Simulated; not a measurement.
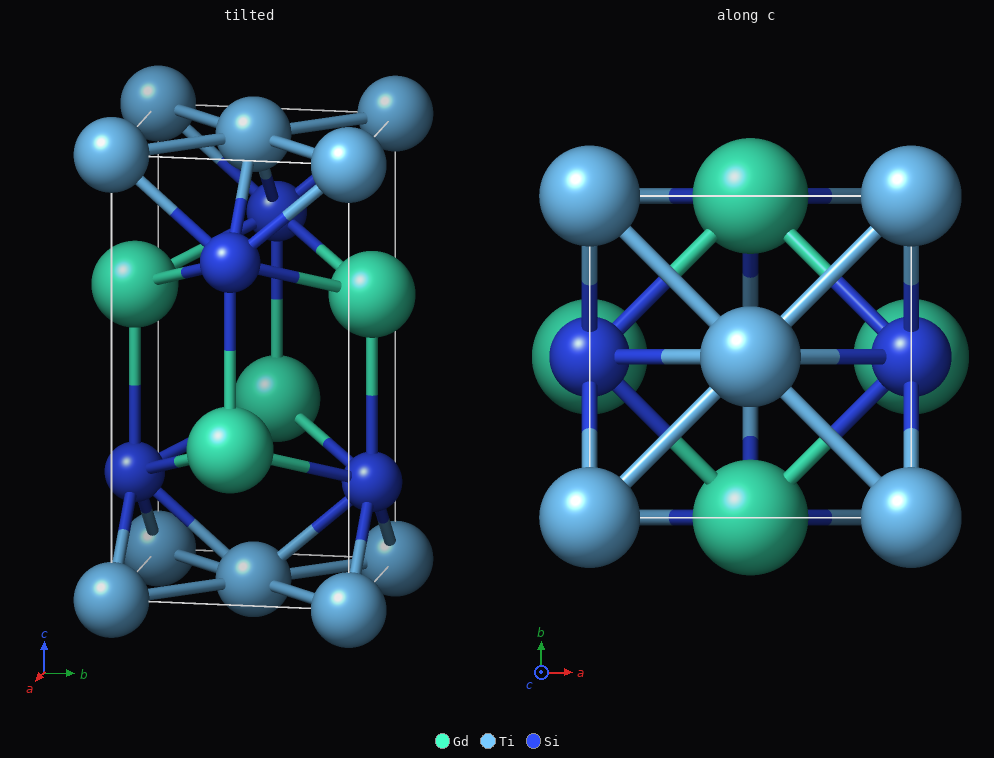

Ball-and-stick drawing of the structure, looking slightly off an axis and along the c axis. The parallelepiped is the conventional unit cell. Cell: a = 4.05 Å, b = 4.05 Å, c = 7.64 Å, α = 90.00°, β = 90.00°, γ = 90.00°.

Its origin is a structure as deposited in the Crystallography Open Database. Earlier steps of the study may have refined or changed the cell and positions. The program was used for an electronic-structure calculation on it.

Caption:

Answer. The solid is GdTiSi. Space group: P4/nmm (No. 129). Lattice: primitive tetragonal. It adopts the structure known as PbFCl type. The cell has 6 atoms, namely 2 Gd, 2 Ti, 2 Si. About every Gd there are five Si at about 3.0 to 3.2 Å. Ti is coordinated by four Ti and four Si (about 2.9 Å to Ti, 2.7 Å to Si). Around each Si lie five Gd and four Ti (about 3.0 to 3.2 Å to Gd, 2.7 Å to Ti). The bonds build a three-dimensional framework.

Computational set-up: DFT r2SCAN, scalar-relativistic, plane waves, PAW, wavefunction cutoff 500 eV, k-point mesh 8×8×4, Gaussian smearing of 0.05 eV, collinear spins.

Which atoms carry magnetic moments in this run, and how do they order?

Answer. The state reached is ferrimagnetic. Sizes: Gd 7.2 μB and Ti 0.7 μB; net moment 13.5 μB in the run's cell of 6 atoms.

Predict the gap.

Answer. No gap: in this calculation bands cross the Fermi level.

Is the structure relaxed at this level of theory?

Answer. No. The largest force is 0.27 eV/Å, on Gd. The pressure is 0.5 GPa. The stress isn't hydrostatic: its largest component is 2.2 GPa in size.

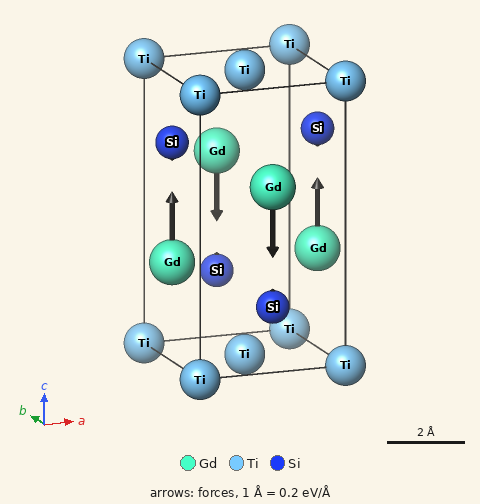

The forces as arrows. The run's cell of 6 atoms is drawn.

Time and hardware: the r2SCAN single point behind this (6 atoms in its input) took 65 s of wall time on 4 threads of Intel Xeon Platinum 8375C (Ice Lake), with a peak memory of 1.3 GiB. Launch command: `dft run input.yaml --threads 4 --pin off --max-ram 8192MiB --backend cpu --events-out ev --progress --plain --runs-dir out`. The host was shared with other jobs. The program was a development build.
